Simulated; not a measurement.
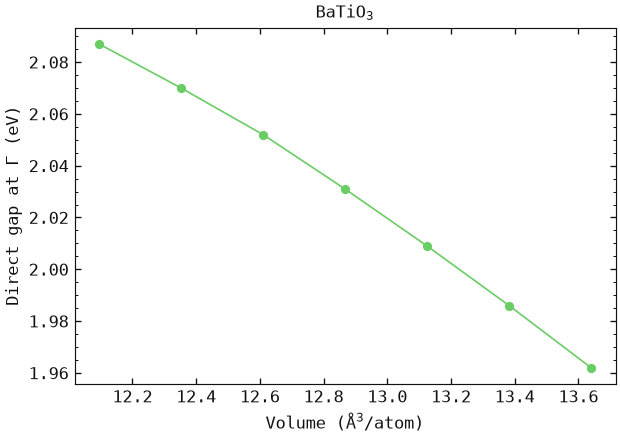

Direct gap at Γ.

System: BaTiO3, space group Amm2, 5 atoms in the primitive cell. The cell is scaled at fixed shape and fractional positions. At 12.87 Å³/atom, a = 3.99 Å, b = 4.02 Å, c = 4.02 Å, α = 89.83°, β = 90.00°, γ = 90.00°. PBEsol, all-electron LAPW, no spin polarisation, no spin-orbit coupling, 7×7×7 k mesh, Fermi-Dirac smearing of 0.05 eV.

Q: How does this gap move from 12.10 Å³/atom to 13.64 Å³/atom?

A: Γ falls by 0.13 eV.

Q: What is the deformation potential dE/d ln V?

A: A straight line against ln V has a slope of −1.0 eV at Γ.

The values:
```csv
volume,Γ (eV),pressure (GPa)
12.10 Å³/atom,2.09,7.5
12.35 Å³/atom,2.07,3.2
12.61 Å³/atom,2.05,−0.5
12.87 Å³/atom,2.03,−3.9
13.12 Å³/atom,2.01,−7.0
13.38 Å³/atom,1.99,−9.7
13.64 Å³/atom,1.96,−12.1
```

The smallest gap over all k points computed is 2.07, 2.03, 1.98, 1.94, 1.89, 1.85 and 1.81 eV in turn; it lies up to 0.16 eV under the lowest value plotted. LDA, GGA and most meta-GGA functionals understate gaps. A mesh with an odd division misses points of the zone boundary, where a smaller gap can lie.

Cost: 7 timed runs behind this (PBEsol single point; inputs of 5 atoms) took 37 to 50 s of wall time each (median 46 s), on 4 threads of AMD EPYC 7R13 (Zen 3). Launch command: `dft run input.yaml --threads 4 --pin off --max-ram 12288MiB --backend cpu --events-out ev --progress --plain --runs-dir out`. The hosts were shared, so the times are rough. The program was a development build.
